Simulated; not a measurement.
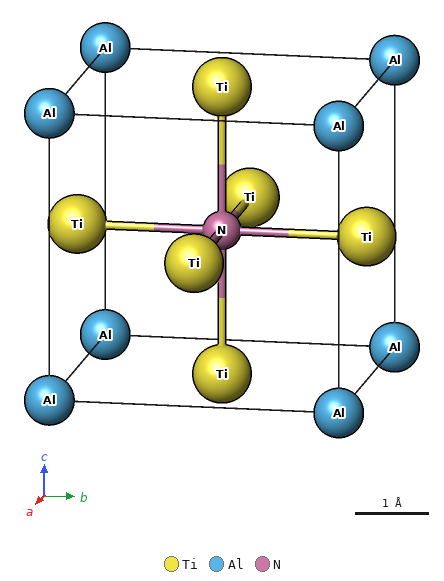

Lattice vibrations of crystalline Ti3AlN relaxed at 5 GPa, at the zone centre. The picture is a ball-and-stick view of the cell of the calculation, seen slightly off an axis. Only the shorter bonds are drawn.

Level of theory: DFT PBE, scalar-relativistic, plane waves, PAW. (plane-wave cutoff 420 eV; k-point mesh 10 × 10 × 10; occupations fermi dirac; smearing width 0.15 eV; target pressure 5 GPa; no spin polarisation)

The frequencies depend somewhat on the k-mesh and the smearing.

List the optical modes.

Answer. The calculation's cell holds 5 atoms, so there are 12 optical modes, in 4 levels. The optical modes span 3T₁u + T₂u. No level is unstable.

| level | symmetry | frequency (cm⁻¹) | activity |
| --- | --- | --- | --- |
| 1 | T₁u | 203 | infrared-active |
| 2 | T₂u | 261 | silent |
| 3 | T₁u | 278 | infrared-active |
| 4 | T₁u | 662 | infrared-active |

The crystal is a metal, so free carriers screen the infrared response.

The modes drawn as arrows (one member of each degenerate set):

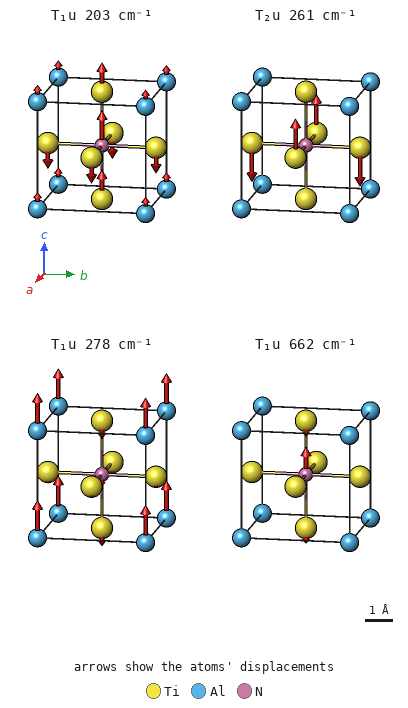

Timing: the PBE phonon run behind this needed 54 s of wall time on 2 threads of Intel Xeon 6975P-C (Granite Rapids), with a peak memory of 1.8 GiB. Command: `dft run input.yaml --threads 2 --pin off --max-ram 7168MiB --backend cpu --events-out ev --progress --plain --runs-dir out`. The host was shared, so the time is rough. The program was a development build.
